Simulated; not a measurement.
# RbLaS2: one change and its effect

System: RbLaS2 (R-3m, 4 atoms in the cell).
Method of run 1: DFT, r2SCAN, plane waves, PAW, no spin polarisation.

The structure derives from an entry of the Crystallography Open Database. The geometry comes from this level: PBE. Text and figures count atoms from 1; the logs count them from 0 in places.

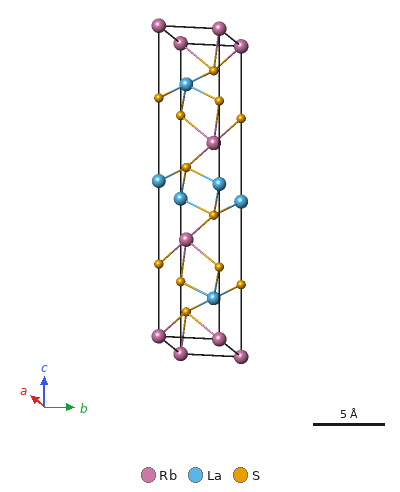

Fig. 1: The starting structure (ball-and-stick view of the cell 3 times as large as that of the calculation, set on its symmetry axes, seen at an oblique angle).

## Input file, run 1
```yaml
crystal:
  lattice:
    - [2.1639220618, 1.2493409849, 7.681795739]
    - [-2.1639220618, 1.2493409849, 7.681795739]
    - [0.0, -2.4986819697, 7.681795739]
  atoms:
    - { symbol: Rb, position: [0.0, 0.0, 0.0] }
    - { symbol: La, position: [0.5, 0.5, 0.5] }
    - { symbol: S, position: [0.2324956812, 0.2324956812, 0.2324956812] }
    - { symbol: S, position: [0.7675043188, 0.7675043188, 0.7675043188] }
kpoints:
  mp_grid: { grid: [6, 6, 6] }
hamiltonian:
  xc: r2scan
scf:
  occupations: { method: fermi_dirac, width: 0.02 }
relax:
  f_tol: 0.005
  cell: {}
```

Launched with:
```bash
dft run input.yaml --threads 2 --pin off --max-ram 2211MiB --backend cpu --events-out ev --progress --plain --runs-dir out
```

Hardware: 2 threads of Arm Neoverse V1, 24 GiB of memory available, shared host.

## Output, shortened to warnings, some set-up lines, iterations and results (run 1)
```
Basis set: ecut = 500 eV, 3173 PW (Γ), FFT grids on a1−a3, a2−a3, a3, exchange–correlation on 128×128×240 points (64 copies of the dense FFT grid, shifted against one another)
Symmetry: 12 space group operations
k-points: 32 of 216
Initial density: superposition of atomic densities (neutral atoms: chi_scale 0, normalization atom), corrected by the library's trained network
[...]
SCF iter   1: F=—  HF=-11362.997692 eV  |F-HF|=—  |Δ(HF+E_count)|=         —  Δρ=5.77e-3  dr2=6.48e-2  dr2_τ=1.27e-2  ethr=1.77e-3  ⟨swp⟩=6.8  Hψ=3362  notcnv=0
SCF iter   2: F=—  HF=-11363.038603 eV  |F-HF|=—  |Δ(HF+E_count)|=   4.09e-2  Δρ=2.59e-3  dr2=7.20e-3  dr2_τ=6.20e-4  ethr=2.02e-4  ⟨swp⟩=3.8  Hψ=1700  notcnv=0
SCF iter   3: F=—  HF=-11363.037641 eV  |F-HF|=—  |Δ(HF+E_count)|=   9.62e-4  Δρ=7.33e-4  dr2=3.67e-4  dr2_τ=4.19e-5  ethr=2.25e-5  ⟨swp⟩=4.5  Hψ=1446  notcnv=0
SCF iter   4: F=—  HF=-11363.037769 eV  |F-HF|=—  |Δ(HF+E_count)|=   1.28e-4  Δρ=1.25e-4  dr2=1.55e-5  dr2_τ=1.21e-6  ethr=1.15e-6  ⟨swp⟩=2.6  Hψ=1262  notcnv=0
SCF iter   5: F=—  HF=-11363.037777 eV  |F-HF|=—  |Δ(HF+E_count)|=   8.11e-6  Δρ=2.07e-5  dr2=5.16e-7  dr2_τ=5.55e-8  ethr=4.85e-8  ⟨swp⟩=2.2  Hψ=1144  notcnv=0
[... 18 lines ...]
SCF iter   3: F=—  HF=-11363.039209 eV  |F-HF|=—  |Δ(HF+E_count)|=   3.97e-8  Δρ=9.95e-7  dr2=1.63e-9  dr2_τ=2.60e-10  ethr=8.04e-11  ⟨swp⟩=2.0  Hψ=1066  notcnv=0
SCF iter   4: F=—  HF=-11363.039209 eV  |F-HF|=—  |Δ(HF+E_count)|=  2.24e-10  Δρ=3.95e-7  dr2=1.31e-10  dr2_τ=3.72e-11  ethr=5.09e-12  ⟨swp⟩=2.1  Hψ=1071  notcnv=0
SCF iter   5: F=-11363.039209 eV  HF=-11363.039209 eV  |F-HF|=0.00e0  |Δ(HF+E_count)|=  1.27e-10  Δρ=9.86e-8  dr2=1.16e-11  dr2_τ=2.24e-12  ethr=1.00e-12  ⟨swp⟩=5.0  Hψ=2787  …
SCF 4 converged in 5 iterations: F = -11363.039209 eV  dr2 = 1.16e-11
relax step   4: F+E_penalty+E_count = -11363.03920898 eV  Δ(F+E_penalty+E_count) = +1.524e-4 eV  max|allowed force component| = 4.983e-3 eV/Å  Δτ_max = 0.0000 Å  P = +0.022 …
basis re-selected at this cell: Δ(F+E_penalty+E_count) = +1.524e-4 eV, ΔP = -0.000 GPa vs the last step (what re-selecting the basis moved, of the pressure what is left beyond the Pulay correction that the steps carried, after the strain that the cell walked since its last selection, with what the …
SCF converged after 5 iterations
Free energy (F): -11363.039209 eV
Harris-Foulkes:  -11363.039209 eV  (|F-HF|=0.00e0)
Internal energy: -11363.039209 eV  (E = F + TS)
E sigma→0 (E₀):  -11363.039209 eV
Fermi energy:    6.406733 eV
--- Per-component energies (eV) ---
  E_band       = -164.055181
  E_kinetic    = 598.522255
  E_local      = -1225.714387  (includes V_loc(G=0)·N_el)
  E_nonlocal   = 323.277740
  E_hartree    = 364.276394
  E_xc         = -442.130520
  E_vxc        = -502.489427  (∫ρ·V_xc dr)
  E_paw        = -9292.122006  (= ΣΔE_a)
  E_vpaw       = -111.451533  (= ΣTr[D̂ρ^β])
  E_aug_tail   = 0.000002  (compensation charges beyond the density's cutoff)
  E_vtau       = 25.247376  (kinetic-family band-sum trace: ∫τ·v_τ [+ j·A + Jᵃ·Aᵃ] dr)
  E_ewald      = -1688.850738
  E_core_change = -0.297948  (= ΣΔE_core)
  E_smearing   = -0.000000  (= −TS)
  E_closure    = 0.000000  (closes the sum)
  Σ components = -11363.039209   (vs F -11363.039209, Δ=0.00e0)
--- Forces (eV/Å), atoms counted from 1 ---
  atom   1  Rb    -0.00000000    -0.00000000     0.00000000
  atom   2  La    -0.00000000    -0.00000000    -0.00000000
  atom   3  S      0.00000000     0.00000000     0.00498308
  atom   4  S     -0.00000000    -0.00000000    -0.00498308
  max |Σ_I F_I| component: 1.58e-30 eV/Å
--- Stress (GPa, compression-positive) ---
        0.035734       0.000000      -0.000000
        0.000000       0.035734      -0.000000
       -0.000000      -0.000000      -0.006290
  P = ⅓ Tr σ = 0.0217 GPa (0.217 kbar)
--- Relaxed structure (3 steps of the walk, 3 accepted, 1 SCFs on fresh bases) ---
  F+E_penalty+E_count = -11363.03920898 eV   max|allowed force component| = 4.983e-3 eV/Å   (the final SCF, on the basis selected at the relaxed cell)
  cell:  # Å, volume = 123.5556 Å³
    - [2.1578729609767207, 1.245848534913544, 7.659845062262166]
    - [-2.1578729609767207, 1.245848534913544, 7.659845062262166]
    - [1.785620456237825e-34, -2.4916970697772305, 7.659845062270275]
  atoms:
[...]
```

Run 2 used a changed input.

## The two runs side by side

```csv
quantity,run 1,run 2
outcome,converged,converged
free energy per atom (eV),−2840.7598,−2788.9187
pressure (GPa),0.02,−0.03
volume per atom (Å³),30.89,29.76
largest force (eV/Å),0.005,0.002
SCF iterations,20,28
irreducible k-points,32,32
wall time (shared host),25 s,13 s
```

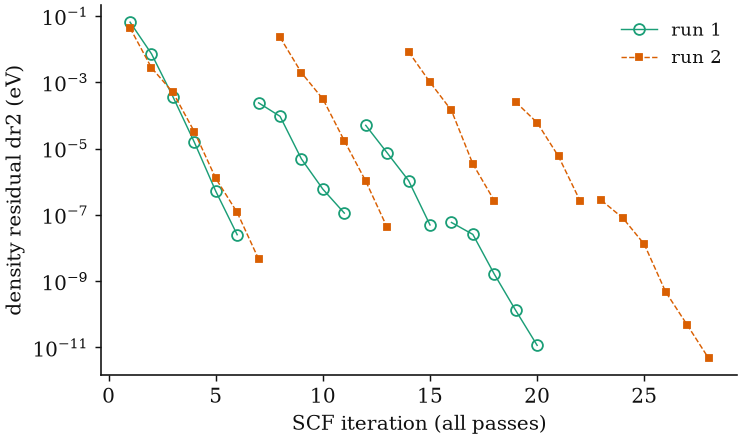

Fig. 2: Convergence of the two runs: density residual dr2 against the SCF iteration. A break in a curve parts two SCF passes. Run 1 takes 20 iterations in all, and run 2 takes 28.

Which change of the input explains these differences?

The change (lines with − go, lines with + come):
```diff
-  xc: r2scan
+  xc: pbesol
```

The total energies belong to different methods, so their difference says nothing on which is more stable or more accurate. The volume per atom goes from 30.89 to 29.76 Å³. The functional changes from r2SCAN to PBEsol. The SCF takes 28 iterations over all geometry steps against 20. The default cutoff goes from 500 to 420 eV with the change. On the same kind of shared host run 2 took about 0.53 times as long.

## Output, shortened to warnings, some set-up lines, iterations and results (run 2)
```
Basis set: ecut = 420 eV, 2431 PW (Γ), FFT grids on a1−a3, a2−a3, a3, exchange–correlation on 60×60×108 points (8 copies of the dense FFT grid, shifted against one another)
Symmetry: 12 space group operations
k-points: 32 of 216
Initial density: superposition of atomic densities (neutral atoms: chi_scale 0, normalization atom), corrected by the library's trained network
[...]
SCF iter   1: F=—  HF=-11155.654174 eV  |F-HF|=—  |Δ(HF+E_count)|=         —  Δρ=4.13e-3  dr2=4.33e-2  ethr=1.77e-3  ⟨swp⟩=6.7  Hψ=3075  notcnv=0
SCF iter   2: F=—  HF=-11155.640963 eV  |F-HF|=—  |Δ(HF+E_count)|=   1.32e-2  Δρ=1.22e-3  dr2=2.73e-3  ethr=1.35e-4  ⟨swp⟩=3.0  Hψ=1354  notcnv=0
SCF iter   3: F=—  HF=-11155.640633 eV  |F-HF|=—  |Δ(HF+E_count)|=   3.29e-4  Δρ=5.68e-4  dr2=4.95e-4  ethr=8.53e-6  ⟨swp⟩=2.7  Hψ=1273  notcnv=0
SCF iter   4: F=—  HF=-11155.640686 eV  |F-HF|=—  |Δ(HF+E_count)|=   5.30e-5  Δρ=1.34e-4  dr2=3.22e-5  ethr=1.55e-6  ⟨swp⟩=3.0  Hψ=1173  notcnv=0
SCF iter   5: F=—  HF=-11155.640681 eV  |F-HF|=—  |Δ(HF+E_count)|=   4.91e-6  Δρ=2.96e-5  dr2=1.26e-6  ethr=1.01e-7  ⟨swp⟩=2.0  Hψ=840  notcnv=0
[... 28 lines ...]
SCF iter   4: F=—  HF=-11155.674654 eV  |F-HF|=—  |Δ(HF+E_count)|=   5.46e-9  Δρ=7.77e-7  dr2=4.73e-10  ethr=4.08e-11  ⟨swp⟩=2.4  Hψ=1040  notcnv=0
SCF iter   5: F=—  HF=-11155.674654 eV  |F-HF|=—  |Δ(HF+E_count)|=  3.71e-10  Δρ=1.94e-7  dr2=4.82e-11  ethr=1.48e-12  ⟨swp⟩=2.0  Hψ=1124  notcnv=0
SCF iter   6: F=-11155.674654 eV  HF=-11155.674654 eV  |F-HF|=0.00e0  |Δ(HF+E_count)|=  3.64e-12  Δρ=4.98e-8  dr2=4.75e-12  ethr=1.00e-12  ⟨swp⟩=4.9  Hψ=2338  notcnv=0
SCF 5 converged in 6 iterations: F = -11155.674654 eV  dr2 = 4.75e-12
relax step   5: F+E_penalty+E_count = -11155.67465380 eV  Δ(F+E_penalty+E_count) = +6.836e-5 eV  max|allowed force component| = 2.181e-3 eV/Å  Δτ_max = 0.0000 Å  P = -0.033 …
basis re-selected at this cell: Δ(F+E_penalty+E_count) = +6.836e-5 eV, ΔP = -0.000 GPa vs the last step (what re-selecting the basis moved, of the pressure what is left beyond the Pulay correction that the steps carried, after the strain that the cell walked since its last selection, with what the …
SCF converged after 6 iterations
Free energy (F): -11155.674654 eV
Harris-Foulkes:  -11155.674654 eV  (|F-HF|=0.00e0)
Internal energy: -11155.674654 eV  (E = F + TS)
E sigma→0 (E₀):  -11155.674654 eV
Fermi energy:    6.659909 eV
--- Per-component energies (eV) ---
  E_band       = -136.171485
  E_kinetic    = 599.371611
  E_local      = -1202.379082  (includes V_loc(G=0)·N_el)
  E_nonlocal   = 330.007345
  E_hartree    = 355.603685
  E_xc         = -461.238005
  E_vxc        = -460.029464  (∫ρ·V_xc dr)
  E_paw        = -9067.310595  (= ΣΔE_a)
  E_vpaw       = -114.349272  (= ΣTr[D̂ρ^β])
  E_aug_tail   = 0.000002  (compensation charges beyond the density's cutoff)
  E_ewald      = -1710.146693
  E_core_change = 0.417079  (= ΣΔE_core)
  E_smearing   = -0.000000  (= −TS)
  E_closure    = 0.000000  (closes the sum)
  Σ components = -11155.674654   (vs F -11155.674654, Δ=0.00e0)
--- Forces (eV/Å), atoms counted from 1 ---
  atom   1  Rb    -0.00000000     0.00000000     0.00000000
  atom   2  La     0.00000000     0.00000000     0.00000000
  atom   3  S      0.00000000     0.00000000     0.00218122
  atom   4  S      0.00000000    -0.00000000    -0.00218122
  max |Σ_I F_I| component: 2.86e-31 eV/Å
--- Stress (GPa, compression-positive) ---
       -0.043941       0.000000       0.000000
        0.000000      -0.043941       0.000000
        0.000000       0.000000      -0.010402
  P = ⅓ Tr σ = -0.0328 GPa (-0.328 kbar)
--- Relaxed structure (4 steps of the walk, 4 accepted, 1 SCFs on fresh bases) ---
  F+E_penalty+E_count = -11155.67465380 eV   max|allowed force component| = 2.181e-3 eV/Å   (the final SCF, on the basis selected at the relaxed cell)
  cell:  # Å, volume = 119.0455 Å³
    - [2.134881745061495, 1.2325745502156318, 7.540060972220353]
    - [-2.134881745061495, 1.2325745502156318, 7.540060972220353]
    - [-5.6414800234317786e-36, -2.465149100382186, 7.540060972228376]
  atoms:
    - { symbol: Rb, position: [-2.6345975915628175e-19, -2.6345975915628175e-19, -2.634597591647108e-19] }
[...]
```
